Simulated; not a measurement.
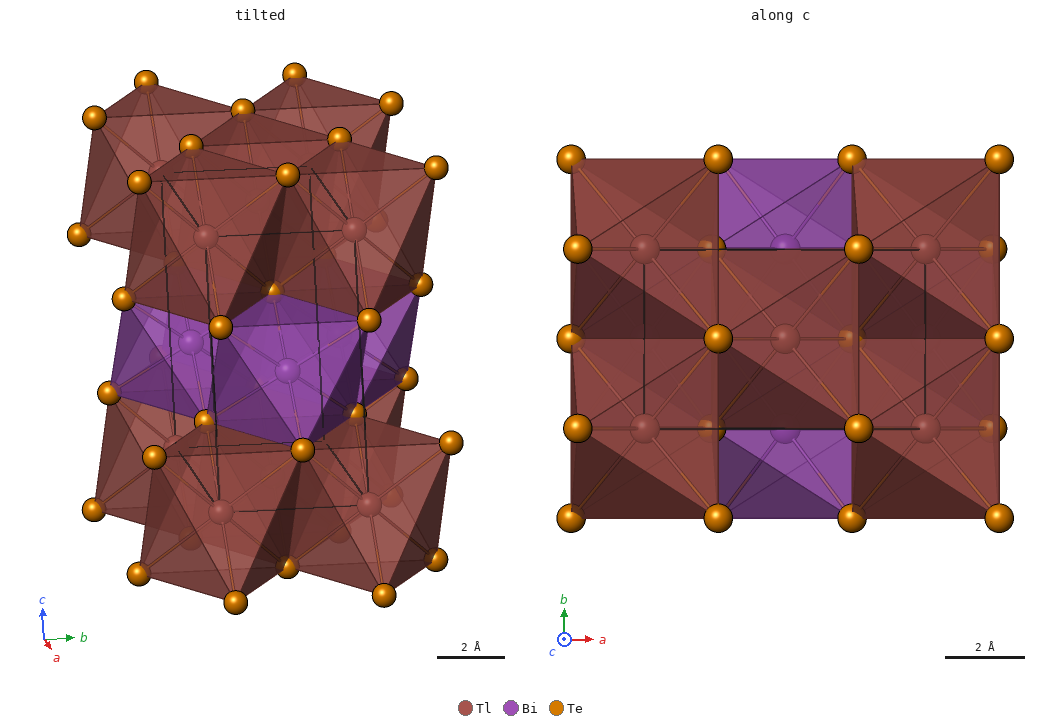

The image is a polyhedral drawing of a crystal, viewed slightly off an axis and along the c axis. The wireframe shows the conventional unit cell. Some neighbours outside the box are added.

The cell is given by a = 7.474 Å, b = 4.555 Å, c = 8.321 Å, α = 90.00°, β = 107.42°, γ = 90.00°.

Sticks mark Bi–Te up to 3.72 Å, Te–Tl up to 3.68 Å (cut-off distances).

The composition is TlBiTe₂.

> State the lattice type.

Base-centred monoclinic.

> Name the space group.

C2/m (No. 12), with Tl on 2a, Bi on 2d and Te on 4i.

> Describe the polyhedral units and how they are joined.

The polyhedra are BiTe6 octahedra and TlTe6 octahedra; they share corners and edges.

The initial geometry was a structure based on an entry of the Crystallography Open Database. The cell was then strained or its atoms displaced on purpose. The program was used for an electronic-structure calculation on it.

Timing: the r2SCAN single point behind this (4 atoms in its input) took 12 s (wall time) on 4 threads of AMD EPYC 7R43 (Zen 3), with a peak memory of 0.92 GiB. The host was shared, and the program was a development build.
